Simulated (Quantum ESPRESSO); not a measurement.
WSi₂: band-structure run

- system: WSi₂ (I4/mmm, 3 atoms in the cell)
- method: Kohn-Sham DFT of a periodic cell, r2SCAN, SG15 PBE 1.2, no spin polarisation (Quantum ESPRESSO 7.5)

The structure derives from an entry of the Crystallography Open Database.

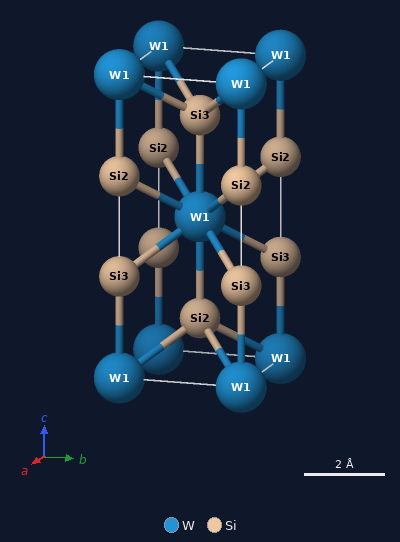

*The structure as given in the input (ball-and-stick view of the cell 2 times as large as that of the calculation, set on its symmetry axes, seen slightly off an axis; atoms are numbered from 1 in the order of the input). An atom can appear more than once, as a periodic image.*

**Input file**
```
&CONTROL
  calculation = 'scf'
  prefix = 'pwscf'
  outdir = './tmp'
  pseudo_dir = './pseudo'
  tprnfor = .true.
  tstress = .true.
  disk_io = 'low'
/
&SYSTEM
  ibrav = 0
  celldm(1) = 8
  nat = 3
  ntyp = 2
  ecutwfc = 75
  nbnd = 26
  input_dft = 'r2scan'
  occupations = 'smearing'
  smearing = 'fd'
  degauss = 0.00367493
  nosym = .true.
/
&ELECTRONS
  conv_thr = 1d-08
  electron_maxstep = 120
  mixing_beta = 0.5
/
ATOMIC_SPECIES
W    183.8400 W_ONCV_PBE-1.2.upf
Si    28.0850 Si_ONCV_PBE-1.2.upf
CELL_PARAMETERS alat
 -0.3795751137076   0.3795751137076   0.9247729114505
  0.3795751137076  -0.3795751137076   0.9247729114505
  0.3795751137076   0.3795751137076  -0.9247729114505
ATOMIC_POSITIONS crystal
W      0.0000000000    0.0000000000    0.0000000000
Si     0.6653000000    0.6653000000    0.0000000000
Si     0.3347000000    0.3347000000    0.0000000000
K_POINTS automatic
6 6 6 0 0 0
```

**File bands.in**
```
&CONTROL
  calculation = 'bands'
  prefix = 'pwscf'
  outdir = './tmp'
  pseudo_dir = './pseudo'
  disk_io = 'low'
  verbosity = 'high'
/
&SYSTEM
  ibrav = 0
  celldm(1) = 8
  nat = 3
  ntyp = 2
  ecutwfc = 75
  nbnd = 26
  input_dft = 'r2scan'
  occupations = 'smearing'
  smearing = 'fd'
  degauss = 0.00367493
  nosym = .true.
/
&ELECTRONS
  conv_thr = 1d-08
  electron_maxstep = 120
  mixing_beta = 0.5
  diago_full_acc = .true.
  startingwfc = 'random'
/
ATOMIC_SPECIES
W    183.8400 W_ONCV_PBE-1.2.upf
Si    28.0850 Si_ONCV_PBE-1.2.upf
CELL_PARAMETERS alat
 -0.3795751137076   0.3795751137076   0.9247729114505
  0.3795751137076  -0.3795751137076   0.9247729114505
  0.3795751137076   0.3795751137076  -0.9247729114505
ATOMIC_POSITIONS crystal
W      0.0000000000    0.0000000000    0.0000000000
Si     0.6653000000    0.6653000000    0.0000000000
Si     0.3347000000    0.3347000000    0.0000000000
K_POINTS crystal
60
 0.0000000000  0.0000000000  0.0000000000 1
 0.0000000000  0.0000000000  0.0555555556 1
 0.0000000000  0.0000000000  0.1111111111 1
 0.0000000000  0.0000000000  0.1666666667 1
 0.0000000000  0.0000000000  0.2222222222 1
 0.0000000000  0.0000000000  0.2777777778 1
 0.0000000000  0.0000000000  0.3333333333 1
 0.0000000000  0.0000000000  0.3888888889 1
 0.0000000000  0.0000000000  0.4444444444 1
 0.0000000000  0.0000000000  0.5000000000 1
-0.0842355210  0.0842355210  0.5000000000 1
-0.1258119689  0.1258119689  0.4584235521 1
-0.1673884168  0.1673884168  0.4168471042 1
-0.2089648647  0.2089648647  0.3752706563 1
-0.2505413126  0.2505413126  0.3336942084 1
-0.2921177605  0.2921177605  0.2921177605 1
-0.2503866518  0.2503866518  0.2503866518 1
-0.2086555432  0.2086555432  0.2086555432 1
-0.1669244346  0.1669244346  0.1669244346 1
-0.1251933259  0.1251933259  0.1251933259 1
-0.0834622173  0.0834622173  0.0834622173 1
-0.0417311086  0.0417311086  0.0417311086 1
 0.0000000000  0.0000000000  0.0000000000 1
 0.1000000000  0.1000000000 -0.1000000000 1
 0.2000000000  0.2000000000 -0.2000000000 1
 0.3000000000  0.3000000000 -0.3000000000 1
 0.4000000000  0.4000000000 -0.4000000000 1
 0.5000000000  0.5000000000 -0.5000000000 1
 0.4584235521  0.5415764479 -0.4584235521 1
 0.4168471042  0.5831528958 -0.4168471042 1
 0.3752706563  0.6247293437 -0.3752706563 1
 0.3336942084  0.6663057916 -0.3336942084 1
 0.2921177605  0.7078822395 -0.2921177605 1
 0.1947451737  0.6385881597 -0.1947451737 1
 0.0973725868  0.5692940798 -0.0973725868 1
 0.0000000000  0.5000000000  0.0000000000 1
 0.0357142857  0.4642857143  0.0357142857 1
 0.0714285714  0.4285714286  0.0714285714 1
 0.1071428571  0.3928571429  0.1071428571 1
 0.1428571429  0.3571428571  0.1428571429 1
 0.1785714286  0.3214285714  0.1785714286 1
 0.2142857143  0.2857142857  0.2142857143 1
 0.2500000000  0.2500000000  0.2500000000 1
 0.3333333333  0.3333333333  0.1385881597 1
 0.4166666667  0.4166666667  0.0271763193 1
 0.5000000000  0.5000000000 -0.0842355210 1
 0.5000000000  0.5000000000 -0.1258119689 1
 0.5000000000  0.5000000000 -0.1673884168 1
 0.5000000000  0.5000000000 -0.2089648647 1
 0.5000000000  0.5000000000 -0.2505413126 1
 0.5000000000  0.5000000000 -0.2921177605 1
 0.5000000000  0.5000000000 -0.3336942084 1
 0.5000000000  0.5000000000 -0.3752706563 1
 0.5000000000  0.5000000000 -0.4168471042 1
 0.5000000000  0.5000000000 -0.4584235521 1
 0.5000000000  0.5000000000 -0.5000000000 1
 0.0000000000  0.0000000000  0.5000000000 1
 0.0833333333  0.0833333333  0.4166666667 1
 0.1666666667  0.1666666667  0.3333333333 1
 0.2500000000  0.2500000000  0.2500000000 1
```

Run on 4 threads of Arm Neoverse V1, 24 GiB of memory available, shared host.

Launch command:
```bash
OMP_NUM_THREADS=1 mpirun -n 4 pw.x -nk 4 -in pw.in > pw.out
OMP_NUM_THREADS=1 mpirun -n 4 pw.x -nk 4 -in bands.in > bands.out
```

**Log**
```
This program is part of the open-source Quantum ESPRESSO suite
     for quantum simulation of materials; please cite
         "P. Giannozzi et al., J. Phys.:Condens. Matter 21 395502 (2009);
         "P. Giannozzi et al., J. Phys.:Condens. Matter 29 465901 (2017);
         "P. Giannozzi et al., J. Chem. Phys. 152 154105 (2020);
          URL
     in publications or presentations arising from this work. More details at

     IMPORTANT: XC functional enforced from input :
     Exchange-correlation= R2SCAN
                           (   0   0   0   0   0 497 498)
     Any further DFT definition will be discarded
     Please, verify this is what you really want

     K-points division:     npool     =       4
     Subspace diagonalization in iterative solution of the eigenvalue problem:
     a serial algorithm will be used

     G-vector sticks info
     --------------------
     sticks:   dense  smooth     PW     G-vecs:    dense   smooth      PW
     Sum        1515    1515    515                24013    24013    4815

     Using Slab Decomposition

     bravais-lattice index     =            0
     lattice parameter (alat)  =       8.0000  a.u.
     unit-cell volume          =     272.8730 (a.u.)^3
     number of atoms/cell      =            3
     number of atomic types    =            2
     number of electrons       =        36.00
     number of Kohn-Sham states=           26
     kinetic-energy cutoff     =      75.0000  Ry
     charge density cutoff     =     300.0000  Ry
     scf convergence threshold =      1.0E-08
     mixing beta               =       0.5000
     number of iterations used =            8  plain     mixing
     Exchange-correlation= R2SCAN
                           (   0   0   0   0   0 497 498)

     celldm(1)=   8.000000  celldm(2)=   0.000000  celldm(3)=   0.000000
     celldm(4)=   0.000000  celldm(5)=   0.000000  celldm(6)=   0.000000

     crystal axes: (cart. coord. in units of alat)
               a(1) = (  -0.379575   0.379575   0.924773 )
               a(2) = (   0.379575  -0.379575   0.924773 )
               a(3) = (   0.379575   0.379575  -0.924773 )

     reciprocal axes: (cart. coord. in units 2 pi/alat)
               b(1) = ( -0.000000  1.317262  0.540673 )
               b(2) = (  1.317262 -0.000000  0.540673 )
               b(3) = (  1.317262  1.317262  0.000000 )

     PseudoPot. # 1 for W  read from file:
     W_ONCV_PBE-1.2.upf
     Pseudo is Norm-conserving, Zval = 28.0
     Generated using ONCVPSP code by D. R. Hamann
     Using radial grid of  602 points,  8 beta functions with:
                l(1) =   0
                l(2) =   0
                l(3) =   1
                l(4) =   1
                l(5) =   2
                l(6) =   2
                l(7) =   3
                l(8) =   3

     PseudoPot. # 2 for Si read from file:
     Si_ONCV_PBE-1.2.upf
     Pseudo is Norm-conserving, Zval =  4.0
     Generated using ONCVPSP code by D. R. Hamann
     Using radial grid of  602 points,  4 beta functions with:
                l(1) =   0
                l(2) =   0
                l(3) =   1
                l(4) =   1

     atomic species   valence    mass     pseudopotential
     W                28.00   183.84000     W ( 1.00)
     Si                4.00    28.08500     Si( 1.00)

     No symmetry found

   Cartesian axes

     site n.     atom                  positions (alat units)
         1        W      tau(   1) = (   0.0000000   0.0000000   0.0000000  )
         2        Si     tau(   2) = (  -0.0000000  -0.0000000   1.2305028  )
         3        Si     tau(   3) = (  -0.0000000  -0.0000000   0.6190430  )

     number of k points=   112  Fermi-Dirac smearing, width (Ry)=  0.0037

     Number of k-points >= 100: set verbosity='high' to print them.

     Dense  grid:    24013 G-vectors     FFT dimensions: (  48,  48,  48)

     WARNING: libxc functional with ID  497 depends
      on external parameters: check the user_guide of
      QE if you need to modify them or to check their
      default values.

     WARNING: libxc functional with ID  498 depends
      on external parameters: check the user_guide of
      QE if you need to modify them or to check their
      default values.

     Initial potential from superposition of free atoms

     starting charge      35.8405, renormalised to      36.0000
     Starting wfcs are random

     Self-consistent Calculation

     iteration #  1     ecut=    75.00 Ry     beta= 0.50
     Davidson diagonalization with overlap
     ethr =  1.00E-02,  avg # of iterations =  9.6

     total energy              =    -558.40949979 Ry
     estimated scf accuracy    <      48.09888468 Ry

     iteration #  2     ecut=    75.00 Ry     beta= 0.50
     Davidson diagonalization with overlap
     ethr =  1.00E-02,  avg # of iterations =  1.0

     total energy              =    -558.63401606 Ry
     estimated scf accuracy    <      14.35240378 Ry

     iteration #  3     ecut=    75.00 Ry     beta= 0.50
     Davidson diagonalization with overlap
     ethr =  1.00E-02,  avg # of iterations =  1.0

     total energy              =    -558.63226206 Ry
     estimated scf accuracy    <       0.15118428 Ry

     iteration #  4     ecut=    75.00 Ry     beta= 0.50
     Davidson diagonalization with overlap
     ethr =  4.20E-04,  avg # of iterations =  1.8

     total energy              =    -558.64593773 Ry
     estimated scf accuracy    <       0.06139832 Ry

     iteration #  5     ecut=    75.00 Ry     beta= 0.50
     Davidson diagonalization with overlap
     ethr =  1.71E-04,  avg # of iterations =  1.3

     total energy              =    -558.64854141 Ry
     estimated scf accuracy    <       0.00431359 Ry

     iteration #  6     ecut=    75.00 Ry     beta= 0.50
     Davidson diagonalization with overlap
     ethr =  1.20E-05,  avg # of iterations =  4.1

     total energy              =    -558.64862733 Ry
     estimated scf accuracy    <       0.00049118 Ry

     iteration #  7     ecut=    75.00 Ry     beta= 0.50
     Davidson diagonalization with overlap
     ethr =  1.36E-06,  avg # of iterations =  3.0

     total energy              =    -558.64863718 Ry
     estimated scf accuracy    <       0.00000781 Ry

     iteration #  8     ecut=    75.00 Ry     beta= 0.50
     Davidson diagonalization with overlap
     ethr =  2.17E-08,  avg # of iterations =  2.1

     total energy              =    -558.64863840 Ry
     estimated scf accuracy    <       0.00000135 Ry

     iteration #  9     ecut=    75.00 Ry     beta= 0.50
     Davidson diagonalization with overlap
     ethr =  3.75E-09,  avg # of iterations =  2.0

     total energy              =    -558.64863848 Ry
     estimated scf accuracy    <       0.00000030 Ry

     iteration # 10     ecut=    75.00 Ry     beta= 0.50
     Davidson diagonalization with overlap
     ethr =  8.45E-10,  avg # of iterations =  1.0

     total energy              =    -558.64863849 Ry
     estimated scf accuracy    <       0.00000003 Ry

     iteration # 11     ecut=    75.00 Ry     beta= 0.50
     Davidson diagonalization with overlap
     ethr =  7.27E-11,  avg # of iterations =  2.0

     End of self-consistent calculation

     Number of k-points >= 100: set verbosity='high' to print the bands.

     the Fermi energy is    21.5121 ev

!    total energy              =    -558.64863849 Ry
     estimated scf accuracy    <          1.4E-09 Ry
     smearing contrib. (-TS)   =      -0.00004767 Ry
     internal energy E=F+TS    =    -558.64859082 Ry

     The total energy is F=E-TS. E is the sum of the following terms:
     one-electron contribution =    -277.14902020 Ry
     hartree contribution      =     168.27980737 Ry
     xc contribution           =     -46.78420897 Ry
     ewald contribution        =    -402.99516902 Ry

     convergence has been achieved in  11 iterations

     Forces acting on atoms (cartesian axes, Ry/au):

     atom    1 type  1   force =    -0.00000057    0.00000447    0.00003958
     atom    2 type  2   force =     0.00000033   -0.00000227   -0.00444721
     atom    3 type  2   force =     0.00000025   -0.00000221    0.00440763

     Total force =     0.006262     Total SCF correction =     0.000148

     Computing stress (Cartesian axis) and pressure

          total   stress  (Ry/bohr**3)                   (kbar)     P=      -42.89
  -0.00028135   0.00000000   0.00000000          -41.39        0.00        0.00
   0.00000000  -0.00028135  -0.00000000            0.00      -41.39       -0.00
   0.00000000  -0.00000000  -0.00031200            0.00       -0.00      -45.90

=------------------------------------------------------------------------------=
   JOB DONE.
=------------------------------------------------------------------------------=
```

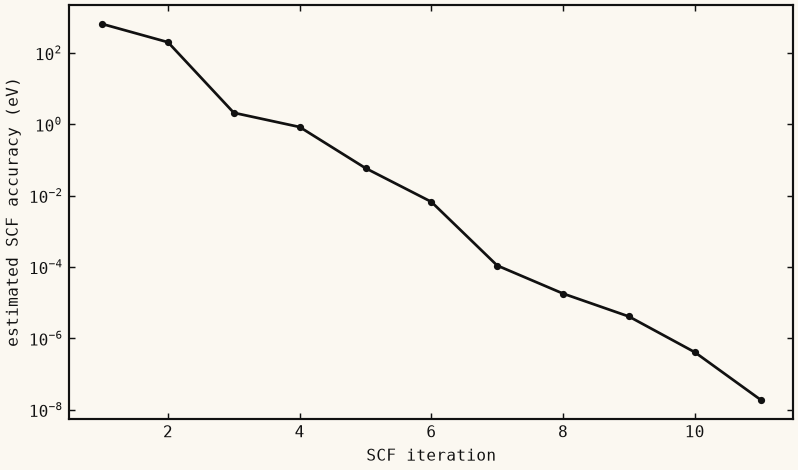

*Convergence of the self-consistent field: estimated SCF accuracy against the iteration.*

The field takes 11 iterations in all.

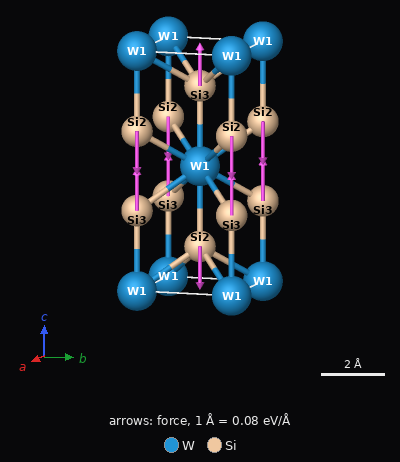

*Forces on the atoms as pink arrows (ball-and-stick view of the cell 2 times as large as that of the calculation, set on its symmetry axes, seen slightly off an axis; atoms are numbered from 1 in the order of the input); the smallest are left out.*

The largest act on Si2, Si3 (0.11 eV/Å). The geometry is not a stationary point of this energy.

**Results in brief**

| quantity | value |
| --- | --- |
| outcome | converged |
| space group (tolerance 0.01 Å) | I4/mmm (139) |
| electrons treated | 36 |
| free energy | −7600.8019 eV |
| Fermi energy | 21.512 eV |
| gap on the k-point mesh | none (metallic) |
| pressure | −4.29 GPa |
| largest force (length of the vector) | 0.114 eV/Å |
| wall time | 5.2 min (CPU time 21 min) |
| peak memory | 0.52 GiB |

**Remarks**

Further notes kept with the run: potentials made for another functional. Points of doubt noted for this run: coarse mesh; potentials made for another functional. Spin–orbit coupling is left out, which matters for W.
